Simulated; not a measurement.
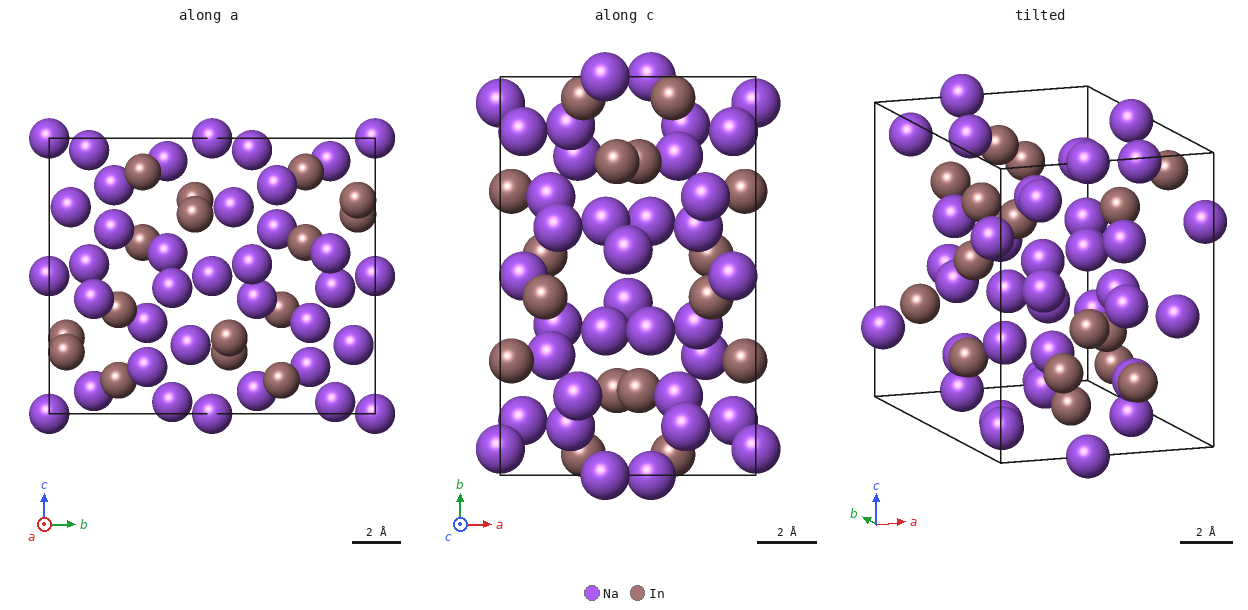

Spheres-only representation of a periodic structure, projected along the a axis, along the c axis and slightly off an axis. The parallelepiped is the conventional unit cell.

- It has the composition Na$_{2}$In.
- Its lattice is base-centred orthorhombic, its space group C222_1 (No. 20).
- It has 48 atoms to the cell (32 Na, 16 In).

Source of the structure: a structure listed in the Materials Project. Earlier steps of the study may have refined or changed the cell and positions. An electronic-structure calculation with the program was run on it.

Run time: the PBE single point behind this (24 atoms in its input) took 13 s of wall time on 8 threads of Intel Xeon 6975P-C (Granite Rapids), with a peak memory of 3.8 GiB. The host was shared, and the program was a development build.
